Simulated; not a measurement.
System: Si (space group I4_1/amd).

Computed with an electronic-structure code: all-electron LAPW DFT, no spin polarisation; energies at scaled volumes of the given cell, shape and fractions fixed, counted from the fit's minimum, third-order Birch-Murnaghan fit. All runs: no spin polarisation.

k mesh 11×11×11; occupations Fermi–Dirac; smearing width 0.05 eV; potentials all electron LAPW, scalar relativistic.

What does the calculation give for the pressure against volume, with one curve for each functional? The cases: PBEsol; LDA; r2SCAN.

The fitted equilibrium volumes, smallest first, are LDA 14.837, PBEsol 15.038, r2SCAN 15.267 Å³/atom. The fitted bulk moduli, smallest first, are r2SCAN 111.6, PBEsol 115.4, LDA 116.3 GPa. For PBEsol, the pressure falls from 9.12 GPa at volume 14.053 Å³/atom to −5.35 GPa at 15.847 Å³/atom, and changes sign near 15.04 Å³/atom. For LDA, the pressure falls from 7.17 GPa at volume 14.053 Å³/atom to −6.56 GPa at 15.847 Å³/atom, and changes sign near 14.84 Å³/atom. For r2SCAN, the pressure falls from 11.07 GPa at volume 14.053 Å³/atom to −3.80 GPa at 15.847 Å³/atom, and changes sign near 15.27 Å³/atom.

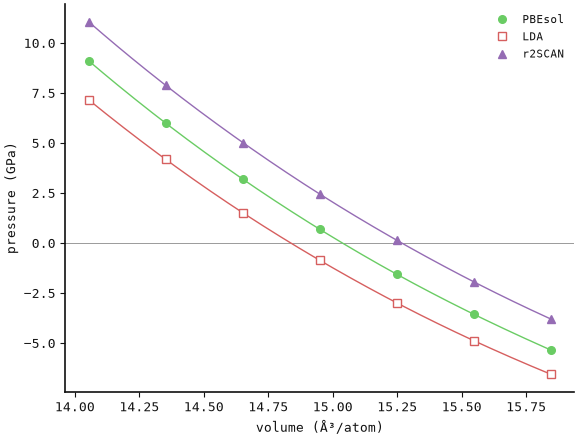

Limits of the calculation: the atomic fractions, and in a volume scan the shape, are frozen while scaling, which makes layered, chain and framework solids too stiff.

Wall-clock times with 2 atoms in the input: PBEsol equation of state, 48 s; LDA equation of state, 48 s; r2SCAN equation of state, 59 s. They ran on one thread of AMD EPYC 7R43 (Zen 3). Each time covers all that its run computed. The hosts were shared with other jobs. The program was a development build.
